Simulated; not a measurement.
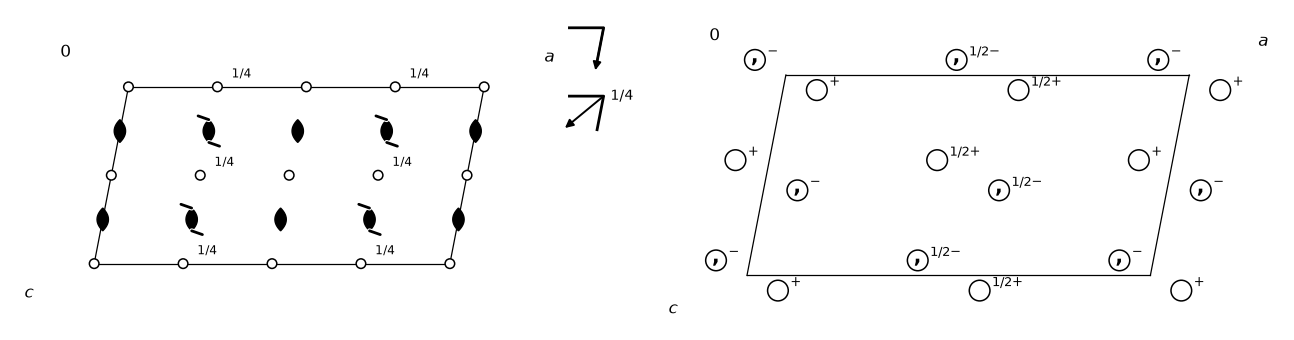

Symmetry elements (left) and general positions (right) of a space group, projected down b, computed from the operations of a computed or model structure of composition PdBr2.

Symbols follow the International Tables: origin at the upper left, the third axis towards the viewer; heavy, dashed, dotted, dash-dotted and dash-dot-dot lines are mirror, in-plane glide, out-of-plane glide, diagonal (n; with arrows d) and double (e) glide planes seen edge on; arrows at the rim are 2 (full head) and 2₁ (half head) axes in the plane; the corner sign is a plane parallel to the page; fractions are heights. Handed screw axes carry their printed symbol instead of tails.

A circle is a general position, a comma marks the mirror image, + and − with a fraction give the height (along the projection axis: ½+ is ½ plus the coordinate, − is its negative), and a split circle stands for two positions above each other.

**Identify the space group.**

C2/c, No. 15; C-centred monoclinic, point group 2/m, 8 general positions a cell.

**List the elements shown.**

2₁ axes along b at (1/4, 1/4), (1/4, 3/4), (3/4, 1/4), (3/4, 3/4); 2 axes along b at (1/4, 0), (1/4, 1/2), (3/4, 0), (3/4, 1/2); inversion centres at (0, 0), (0, 1/4; b height 1/4), (0, 1/2), (0, 3/4; b height 1/4), (1/2, 0), (1/2, 1/4; b height 1/4), (1/2, 1/2), (1/2, 3/4; b height 1/4); a c glide plane normal to b at height 0; an n glide plane normal to b at height 1/4. Heights repeat every half period; positions are (c, a) fractions, modulo 1.

**Write the general positions (in any order).**

For each centring vector (0, 0, 0), (1/2, 1/2, 0):
x, y, z
−x, −y, −z
−x, y, −z+1/2
x, −y, z+1/2

Time and hardware: a run of the PBEsol cell relaxation behind this (6 atoms in its input) took 3.9 min of wall time on one thread of Arm Neoverse V2, with a peak memory of 0.68 GiB. The command was `dft run input.yaml --threads 1 --pin off --max-ram 2560MiB --backend cpu --events-out ev --progress --plain --runs-dir out`. The host was shared, so the time is rough. The program was a development build.
